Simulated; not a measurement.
## SrPb (Cmcm): the states at the Fermi level

The calculation's input:

```yaml
crystal:
  lattice:
    - [2.509, -6.115, 0.0]
    - [2.509, 6.115, 0.0]
    - [0.0, 0.0, 4.648]
  atoms:
    - { symbol: Sr, position: [0.868, 0.132, 0.75] }
    - { symbol: Sr, position: [0.132, 0.868, 0.25] }
    - { symbol: Pb, position: [0.578, 0.422, 0.75] }
    - { symbol: Pb, position: [0.422, 0.578, 0.25] }
basis:
  ecutwfc: 420
kpoints:
  mp_grid: { grid: [8, 8, 8] }
hamiltonian:
  xc: pbe
scf:
  occupations: { method: gaussian, width: 0.05 }
output:
  forces: true
  eigenvalues: true
  eigenstates:
    nscf_kmesh: { grid: [18, 18, 18] }
    top_band: c6
    de_dk: true
    localisation: true
  stress: true
checkpoint:
  write: ck
  compress: false
  write_wavefunctions: false
  write_every: 100000
```

Run with:

```sh
dft run input.yaml --threads 1 --pin off --max-ram 3072MiB --backend cpu --events-out ev --progress --plain --runs-dir out
```

Level of theory: DFT PBE, scalar-relativistic, plane waves, PAW; levels and slopes on a dense k mesh at the converged density. No spin polarisation. The levels come from a k mesh of 18×18×18 points. Cell and positions as given, without relaxation (largest force 0.8 eV/Å).

### 1. The sheets

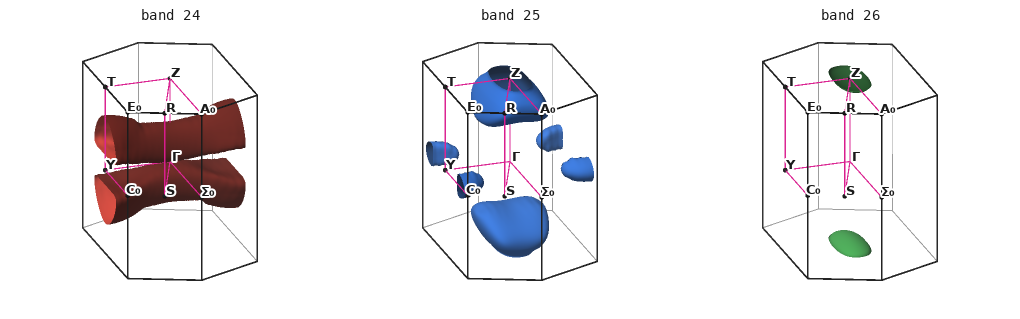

The figure shows the computed Fermi surface of this crystal. Each panel holds one band. The brighter face of a sheet looks towards empty states.

**Summarise the topology of this Fermi surface.**

Three bands cross the Fermi level; this is a three-dimensional metal.

Band 24: two open hole tubes parallel to Γ–Y.
Band 25: one electron pocket centred at Z (8.8 % of the zone) and two electron pockets on the Y–C₀ line (each 0.48 % of the zone).
Band 26: one electron pocket centred at Z (0.55 % of the zone).
A pocket cut by a face of the zone is counted once with the part on the opposite face.

**How large are the density of states and the plasma frequency?**

The density of states at the Fermi level is 1.6 states/eV per primitive cell. The intraband plasma frequencies along the cartesian axes x, y and z of the cell as given are 2.7, 2.0 and 3.4 eV.

### 2. Weight on the atoms

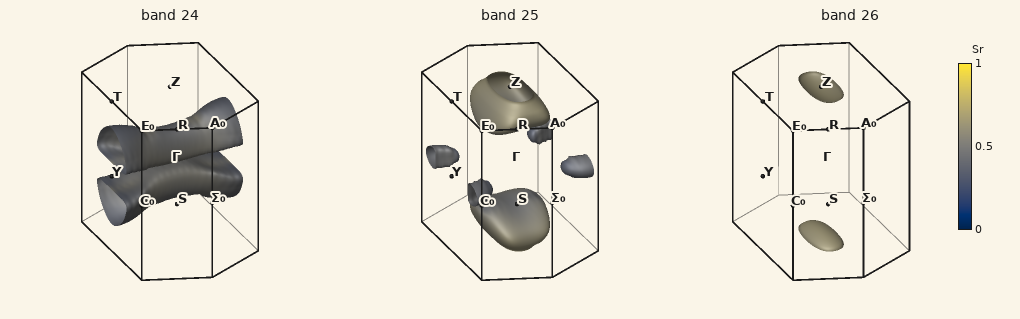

Fermi surface of this crystal, coloured by the weight of the states on Sr (Voronoi cells).

**How much Sr character do the sheets have, and what else?**

Band 24: Pb (52 %) and Sr (48 %). Band 25: Sr (55 %) and Pb (45 %). Band 26: Sr (62 %) and Pb (38 %).

### 3. Speeds

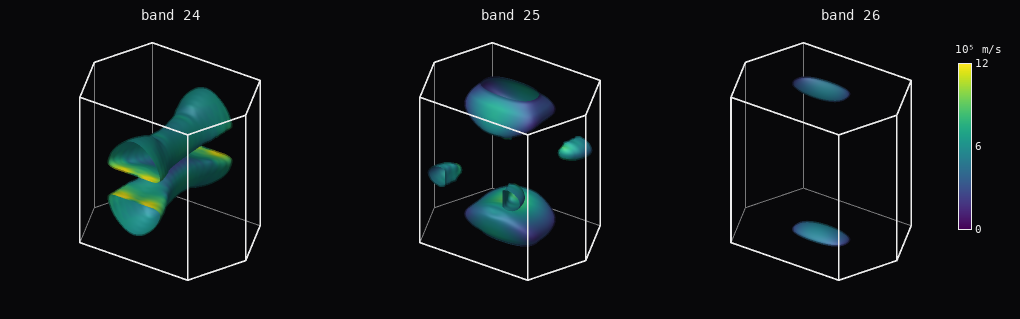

Fermi surface of this crystal, coloured by the Fermi speed.

**Give the range and mean of the Fermi speed for each band.**

Band 24: 2.7 to 11 × 10⁵ m/s over most of the sheet, 6.1 × 10⁵ m/s on average over states. Band 25: 2.2 to 8.8 × 10⁵ m/s over most of the sheet, 4.4 × 10⁵ m/s on average over states. Band 26: 2.2 to 5.5 × 10⁵ m/s over most of the sheet, 4.1 × 10⁵ m/s on average over states.

**Which of these bands adds most to the density of states at the Fermi level?**

Band 25, with 0.87 of 1.6 states/eV per cell.

### 4. Cuts and bands

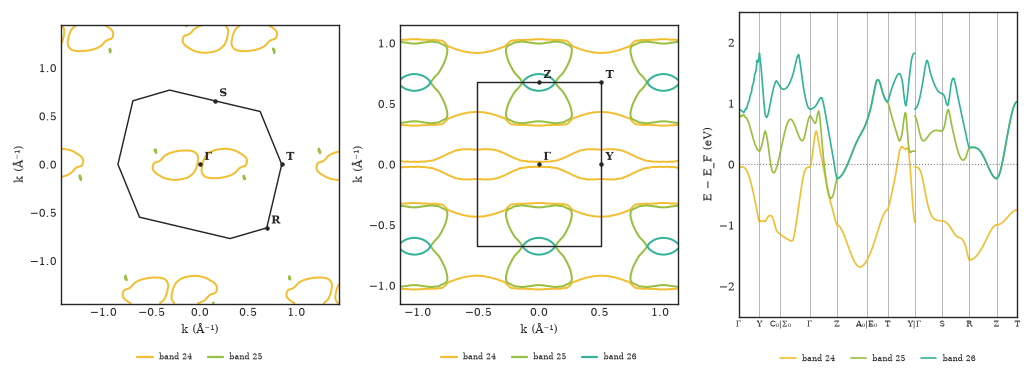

This crystal: cuts through the Fermi surface in the plane through Γ, T and S and the plane through Γ, Y and T, and the bands that cross the Fermi level.

**For each band, read its level at the labelled points (eV from the Fermi level).**

```json
{"band": "band 24", "Γ": "−0.05", "Y": "−0.95", "T": "−0.75", "Z": "−0.99", "S": "−0.93", "R": "−1.57"}
{"band": "band 25", "Γ": "+0.79", "Y": "+0.22", "T": "+1.03", "Z": "−0.23", "S": "+0.55", "R": "+0.28"}
{"band": "band 26", "Γ": "+0.91", "Y": "+1.82", "T": "+1.03", "Z": "−0.23", "S": "+1.16", "R": "+0.28"}
```

Negative values are filled states.

Spin-orbit coupling is left out; with Sr and Pb it can split, shift or remove sheets. Necks and pockets thinner than about two mesh steps aren't resolved, so separate pockets may in truth be joined.

The run (self-consistency and the dense mesh) took 3.2 min on 1 thread of Arm Neoverse V2, on a shared host, peak memory 1.8 GiB.
